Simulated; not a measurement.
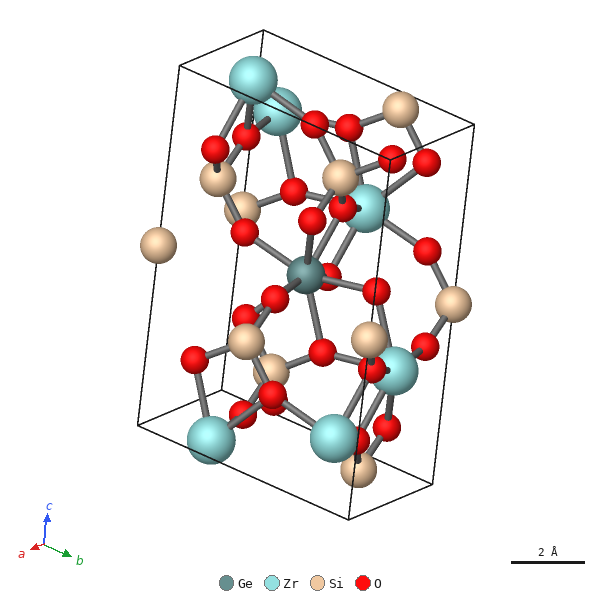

A ball-and-stick rendering, viewed slightly off an axis. The lines enclose the supercell; boundary atoms appear with their images. The host is ZrSiO₄, in a cell of 36 sites, and the cell is neutral.

> How does this supercell depart from the perfect host?

Germanium on a zirconium site (a substitutional impurity). It is bonded to eight O at about 2.1 to 2.2 Å. Some metal-metal contacts may not be counted.

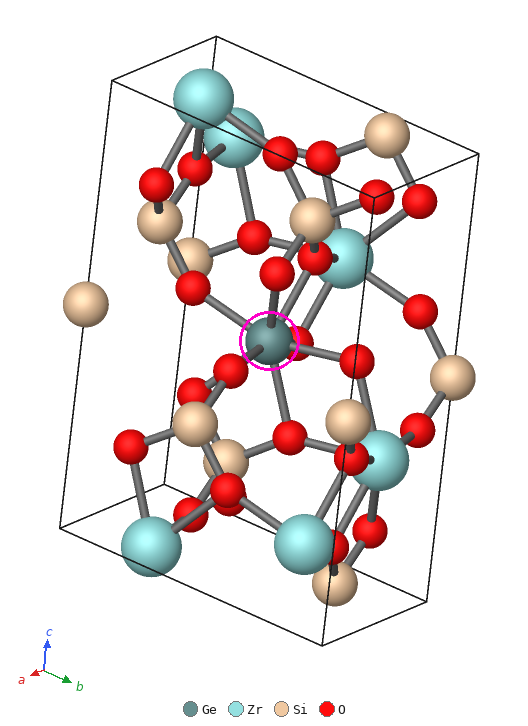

The same cell with a ring at the defect's site.

The atoms were relaxed in the host's cell with the program, DFT PBEsol, scalar-relativistic, plane waves, PAW.

Timing: the PBEsol relaxation behind this (36 atoms in its input) needed 17 s (wall time) on 8 threads of Arm Neoverse V1, with a peak memory of 1.5 GiB. The machine was shared, so the time is rough. The program was a development build.
